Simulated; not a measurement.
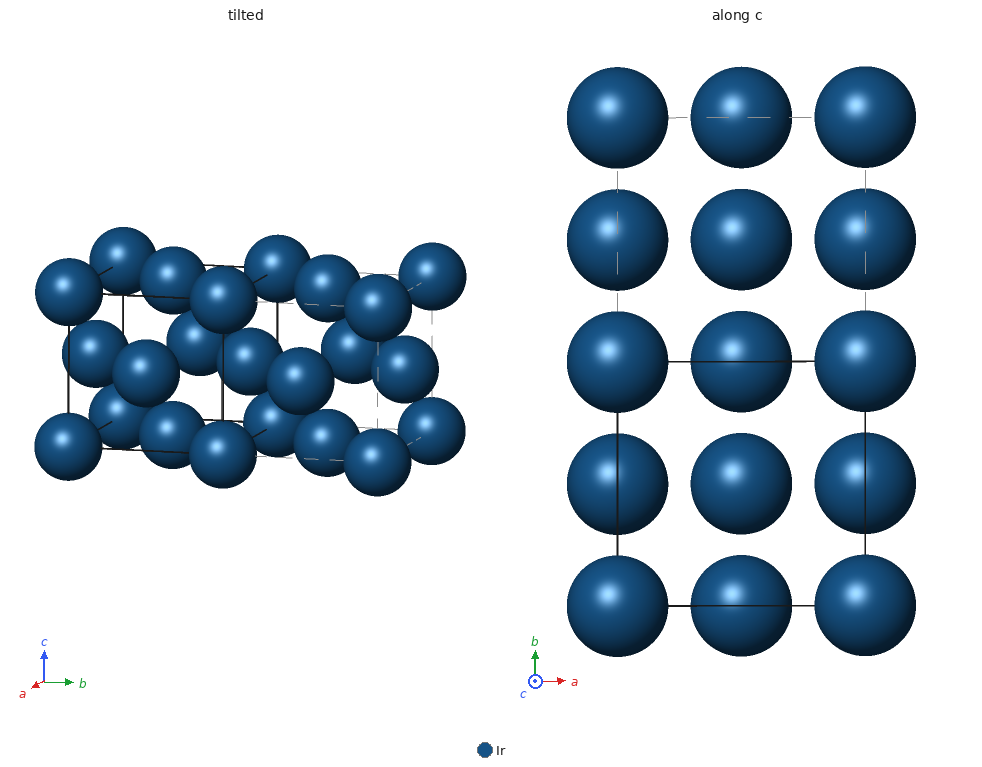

We look at a spheres-only model of the crystal slightly off an axis and along the c axis. The structure is repeated 1×2×1 times; solid lines mark one drawn cell (a repeat of the simulation cell). Cell: a = 3.771 Å, b = 3.717 Å, c = 3.571 Å, α = 88.96°, β = 90.82°, γ = 89.82°.

Explain the picture.

- The element is iridium.
- Strictly the space group is P-1 (No. 2, within 0.01 Å). It is a distorted form of a face-centred cubic structure, space group Fm-3m (No. 225) within 0.25 Å: face-centred cubic (Cu type).
- The cell holds four atoms.
- Each Ir atom is coordinated by twelve Ir in a cuboctahedral arrangement at about 2.6 to 2.7 Å.

Starting structure: a structure as deposited in the Crystallography Open Database. The cell was then strained or its atoms displaced on purpose. It was run through an electronic-structure code as a DFT input.

At this level of theory the cell isn't at rest (compressed, at 75 GPa), so its distances can differ from those at equilibrium, the more so the softer the solid.

Cost: the PBE single point behind this needed 15 s on one thread (processor not recorded). The command was `dft run input.yaml --threads 1 --pin off --max-ram 1331MiB --backend cpu --events-out ev --progress --plain --runs-dir out`. The program was a development build.
